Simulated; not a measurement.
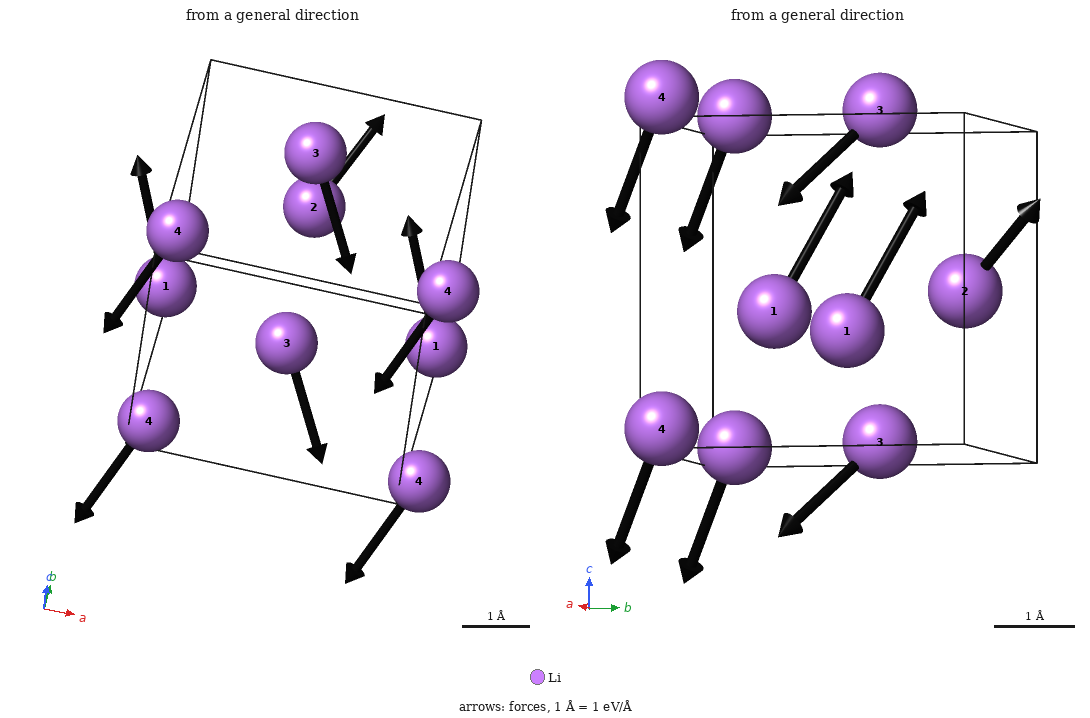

Spheres-only drawing of the structure, looking from two general directions. The wireframe shows the simulation cell. The arrows are the computed forces on the atoms.

System: Li. All computed values are from DFT PBE+D3(BJ), scalar-relativistic, plane waves, PAW. Settings: a cutoff energy of 420 eV, k-grid 8×8×8, Gaussian smearing of 0.15 eV, no spin polarisation.

**Would an optimiser stop at this geometry?**

No. The atoms still feel forces of up to about 1.7 eV/Å, far above a usual threshold of 0.01 to 0.03 eV/Å.

The cell started as a structure as deposited in the Crystallography Open Database. The cell was then strained or its atoms displaced on purpose. An electronic-structure calculation with the program was run on it.

Cost: the PBE+D3(BJ) single point behind this (4 atoms in its input) took 21 s of wall time on one thread of Arm Neoverse V2, with a peak memory of 0.54 GiB. The host was shared, so the time is rough. The program was a development build.
